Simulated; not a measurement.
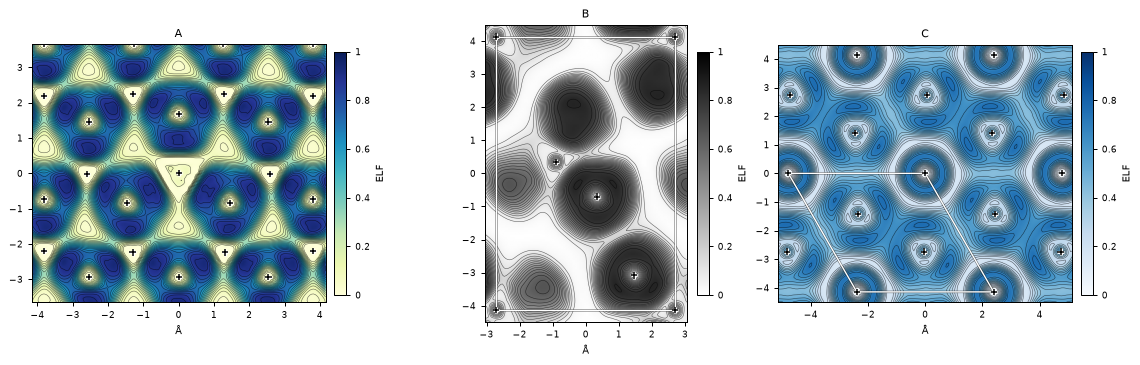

The electron localisation function of 3 systems, each on a plane through atoms (crosses mark nuclei in the plane).

The calculation used an electronic-structure code, DFT, PBE, plane-wave PAW, default files, scalar-relativistic, frozen cores.

System 1: TaSi₂, the (001) plane of the conventional cell. Space group P6₄22; computed without spin polarisation.

```
Ta Si
1.0
     4.78390    0.00000    0.00000
    -2.39195    4.14298    0.00000
     0.00000    0.00000    6.70140
Ta Si
3 6
Direct
  0.50000 0.00000 0.00000
  0.50000 0.50000 0.66667
  0.00000 0.50000 0.33333
  0.15953 0.31907 0.00000
  0.84047 0.15953 0.66667
  0.68093 0.84047 0.33333
  0.84047 0.68093 0.00000
  0.15953 0.84047 0.66667
  0.31907 0.15953 0.33333
```

System 2: SiO₂, the (110) plane of the conventional cell. Space group P3₁21; computed pressure about 5 GPa in this cell.

```
CELL_PARAMETERS angstrom
4.77500 0.00000 0.00000
-2.38750 4.13527 0.00000
0.00000 0.00000 5.41069
ATOMIC_POSITIONS crystal
Si 0.45801 0.00000 0.83333
Si 0.00000 0.45801 0.16667
Si 0.54199 0.54199 0.50000
O 0.40442 0.28795 0.72939
O 0.28795 0.40442 0.27061
O 0.71205 0.11647 0.06272
O 0.59558 0.88353 0.60394
O 0.88353 0.59558 0.39606
O 0.11647 0.71205 0.93728
```

System 3: AlB₁₇N₁₈ (cell with a defect), the (001) plane of the calculation cell. Computed pressure about 4 GPa in this cell.

```
Al B N
1.0
     7.62000    0.00000    0.00000
    -3.81000    6.59911    0.00000
     0.00000    0.00000    6.59800
Al B N
1 17 18
Direct
  0.11111 0.22222 0.25000
  0.11260 0.56318 0.25000
  0.11260 0.88276 0.25000
  0.45058 0.22073 0.25000
  0.45058 0.56318 0.25000
  0.44444 0.88889 0.25000
  0.77016 0.22073 0.25000
  0.77778 0.55556 0.25000
  0.77016 0.88276 0.25000
  0.22281 0.11052 0.75000
  0.22281 0.44563 0.75000
  0.22238 0.77785 0.75000
  0.55548 0.11096 0.75000
  0.55572 0.44453 0.75000
  0.55548 0.77785 0.75000
  0.88770 0.11052 0.75000
  0.88881 0.44453 0.75000
  0.88881 0.77761 0.75000
  0.11111 0.22222 0.75000
  0.11111 0.55563 0.75000
  0.11111 0.88882 0.75000
  0.44451 0.22222 0.75000
  0.44451 0.55563 0.75000
  0.44444 0.88889 0.75000
  0.77770 0.22222 0.75000
  0.77778 0.55556 0.75000
  0.77770 0.88882 0.75000
  0.23819 0.09515 0.25000
  0.23819 0.47637 0.25000
  0.22307 0.77820 0.25000
  0.55513 0.11027 0.25000
  0.55593 0.44463 0.25000
  0.55513 0.77820 0.25000
  0.85696 0.09515 0.25000
  0.88870 0.44463 0.25000
  0.88870 0.77740 0.25000
```

Question: Which map belongs to which system?

Answer: Panel A is system 3, AlB₁₇N₁₈: the plane holds Al, B and N. B–N (1.41 Å): the ELF peaks at about 0.95 between the atoms; a shared but strongly polarised pair. Panel B is system 2, SiO₂: the plane holds Si and O. Si–O (1.63 Å): the ELF peaks at about 0.85 between the atoms, as expected for a shared but strongly polarised pair. Panel C is system 1, TaSi₂: the plane holds Ta and Si. Ta–Si (2.73 Å): the ELF peaks at about 0.75 in the valence shell of Si, 0.9 Å from its nucleus, and is about 0.40 at the midpoint.

Timing: 3 timed runs behind this (inputs of 9 to 36 atoms) took 15 to 50 s of wall time each, on 4 threads of Intel Xeon Platinum 8259CL (Skylake/Cascade Lake). Launch command: `dft run input.yaml --threads 4 --pin off --max-ram 8192MiB --backend cpu --events-out ev --progress --plain --runs-dir out`. The hosts were shared, so the times are rough. The program was a development build.
